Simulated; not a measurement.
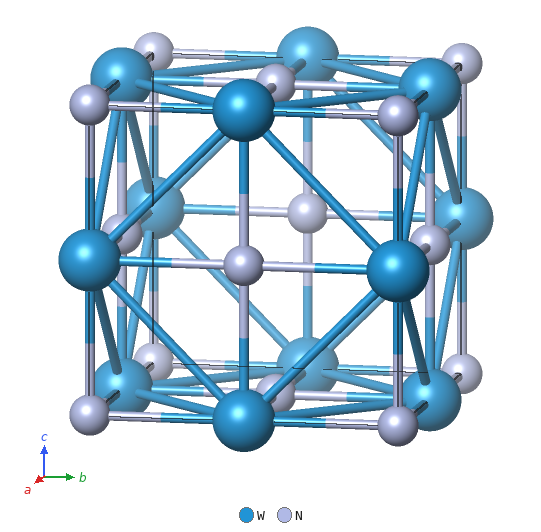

Ball-and-stick drawing of the structure, looking slightly off an axis. Thin lines show the conventional unit cell, with boundary atoms drawn in all their periodic places. Cell: a = 4.18 Å, b = 4.18 Å, c = 4.18 Å, α = 90.00°, β = 90.00°, γ = 90.00°.

Starting structure: a structure as deposited in the Crystallography Open Database. Earlier steps of the study, as a rule a relaxation of our own, may have changed the cell and positions, so they can lie some per cent off the listed ones. It was run through an electronic-structure code as a DFT input.

> Notes on the structure:

It has the composition W3N4. It is primitive cubic, space group Pm-3m (No. 221). With Z = 1, the cell contains 3 W, 4 N. Taking every contact within bonding distance, one finds W 14 and N 4 to 6 (mean 4.5).

Electronic-structure method: unnamed code, DFT PBEsol, scalar-relativistic, plane waves, PAW. Parameters: plane-wave cutoff 420 eV, an 8×8×8 grid in reciprocal space, Gaussian smearing of 0.1 eV, no spin polarisation.

> What is the band gap, if any?

No gap: in this calculation bands cross the Fermi level.

> How charged are the atoms, by the Bader scheme?

W +1.96 e; N -1.70 to -1.39 e.

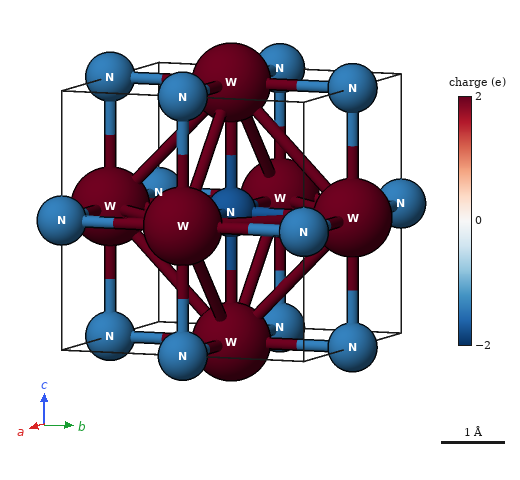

The atoms coloured by those charges. The run's cell of 7 atoms is drawn, so axes and origin can differ from the first picture.

> Is the structure relaxed at this level of theory?

Yes. All forces vanish to within 0.01 eV/Å. The pressure is 0.0 GPa, close to zero.

Cost: the PBEsol single point behind this (7 atoms in its input) took 33 s of wall time on 2 threads of AMD EPYC 9R45 (Zen 5), with a peak memory of 0.52 GiB. Command: `dft run input.yaml --threads 2 --pin off --max-ram 5120MiB --backend cpu --events-out ev --progress --plain --runs-dir out`. The host was shared, and the program was a development build.
